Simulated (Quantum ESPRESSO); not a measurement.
## Energy of BiTe along an even scaling of the cell

System: BiTe (Fm-3m, 2 atoms in the cell).
Method: Kohn-Sham DFT of a periodic cell, PBEsol, PseudoDojo 0.4.1 SR PBEsol standard, no spin polarisation (Quantum ESPRESSO 7.5).

The 7 runs differ only in the geometry, by an even scaling of the cell at fixed fractional positions. The structure derives from an entry of the Crystallography Open Database.

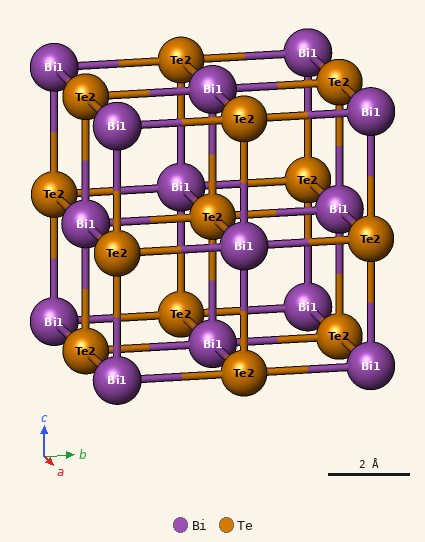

Figure 1. The structure of run 4 (ball-and-stick view of the cell 4 times as large as that of the calculation, set on its symmetry axes, seen slightly off an axis; atoms are numbered from 1 in the order of the input).

### Input file of run 4
```
&CONTROL
  calculation = 'scf'
  prefix = 'pwscf'
  outdir = './tmp'
  pseudo_dir = './pseudo'
  tprnfor = .true.
  tstress = .true.
  disk_io = 'low'
/
&SYSTEM
  ibrav = 0
  nat = 2
  ntyp = 2
  ecutwfc = 80
  nbnd = 23
  occupations = 'smearing'
  smearing = 'fd'
  degauss = 0.00367493
/
&ELECTRONS
  conv_thr = 4d-10
  electron_maxstep = 120
  mixing_beta = 0.5
/
ATOMIC_SPECIES
Bi   208.9804 Bi.upf
Te   127.6000 Te.upf
CELL_PARAMETERS angstrom
   0.0000000000    3.2350000000    3.2350000000
   3.2350000000    0.0000000000    3.2350000000
   3.2350000000    3.2350000000    0.0000000000
ATOMIC_POSITIONS crystal
Bi     0.0000000000    0.0000000000    0.0000000000
Te     0.5000000000    0.5000000000    0.5000000000
K_POINTS automatic
7 7 7 0 0 0
```

### File pp_density.in of run 4
```
&INPUTPP
  prefix = 'pwscf'
  outdir = './tmp'
  filplot = 'density.dat'
  plot_num = 0
/
&PLOT
  nfile = 1
  filepp(1) = 'density.dat'
  iflag = 3
  output_format = 6
  fileout = 'density.cube'
/
```

### File pp_potential.in of run 4
```
&INPUTPP
  prefix = 'pwscf'
  outdir = './tmp'
  filplot = 'potential.dat'
  plot_num = 11
/
&PLOT
  nfile = 1
  filepp(1) = 'potential.dat'
  iflag = 3
  output_format = 6
  fileout = 'potential.cube'
/
```

### File pp_elf.in of run 4
```
&INPUTPP
  prefix = 'pwscf'
  outdir = './tmp'
  filplot = 'elf.dat'
  plot_num = 8
/
&PLOT
  nfile = 1
  filepp(1) = 'elf.dat'
  iflag = 3
  output_format = 6
  fileout = 'elf.cube'
/
```

Command:
```bash
OMP_NUM_THREADS=1 mpirun -n 2 pw.x -nk 2 -in pw.in > pw.out
OMP_NUM_THREADS=1 mpirun -n 1 pp.x -in pp_density.in > pp_density.out
OMP_NUM_THREADS=1 mpirun -n 1 pp.x -in pp_potential.in > pp_potential.out
OMP_NUM_THREADS=1 mpirun -n 1 pp.x -in pp_elf.in > pp_elf.out
```

Run 5 has the same physical settings and fractional positions; its lattice vectors (Å) are:
```
   0.000000    3.256424    3.256424
   3.256424    0.000000    3.256424
   3.256424    3.256424    0.000000
```

### Results, with one run withheld

| run | volume per atom (Å³) | free energy per atom, from the lowest run given (meV) | pressure (GPa) |
| --- | --- | --- | --- |
| 1 | 31.824 | 5.17 | 1.81 |
| 2 | 32.501 | 0.13 | 0.58 |
| 3 | 33.178 | 0.00 | −0.52 |
| 4 | 33.855 | 4.27 | −1.50 |
| 5 | 34.532 | ? | ? |
| 6 | 35.209 | 24.17 | −3.17 |
| 7 | 35.886 | 39.01 | −3.87 |

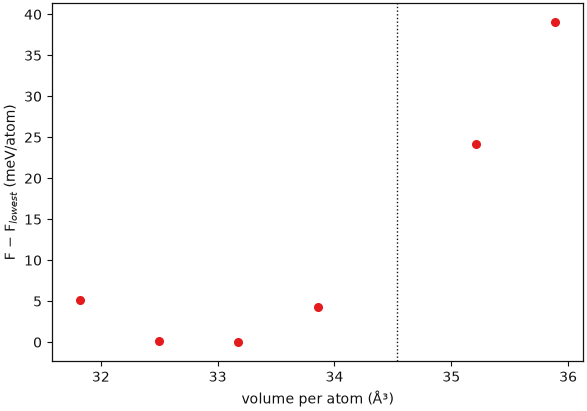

Figure 2. Free energy per atom of the runs given; the dotted line marks run 5.

Estimate the energy of run 5 from the others.

A cubic polynomial in V^(−2/3) (the Birch–Murnaghan form), fitted to the 6 runs given, misses them by under 0.01 meV per atom. With x = V^(−2/3) − 0.09586 Å⁻², it reads F = 2.8773 − 4170.6 x + 1.2761e+06 x² + 3.0878e+06 x³ (meV per atom). At run 5 it gives 12.46 meV per atom, and the run itself gives 12.47. The slope of the fit gives a pressure −dF/dV of −2.37 GPa there, and the run prints −2.38 GPa. The fit has its minimum at 32.855 Å³ per atom, where V d²F/dV² gives 53.2 GPa: the bulk modulus at this level, since symmetry fixes the shape and the positions.

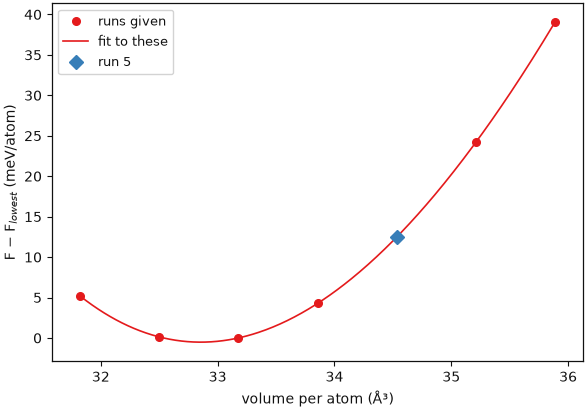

Figure 3. The fit and the withheld run.

### Some lines of the output (run 5)
```
[...]
     unit-cell volume          =     466.0684 (a.u.)^3
     number of k points=    20  Fermi-Dirac smearing, width (Ry)=  0.0037
     total energy              =    -373.22125481 Ry
     total energy              =    -373.22351655 Ry
     total energy              =    -373.22382940 Ry
     total energy              =    -373.22384054 Ry
     total energy              =    -373.22384126 Ry
     total energy              =    -373.22384132 Ry
     total energy              =    -373.22384133 Ry
     the Fermi energy is     9.5924 ev
!    total energy              =    -373.22384133 Ry
     The total energy is F=E-TS. E is the sum of the following terms:
     Computing stress (Cartesian axis) and pressure
          total   stress  (Ry/bohr**3)                   (kbar)     P=      -23.82
```

Notes: Spin–orbit coupling is left out, which matters for Bi.

Timing: 7 timed runs behind this (PBEsol single point; inputs of 2 atoms) needed 18 to 24 s of wall time each (median 19 s), on 2 MPI ranks of Arm Neoverse V2. The hosts were shared, so the times are rough.
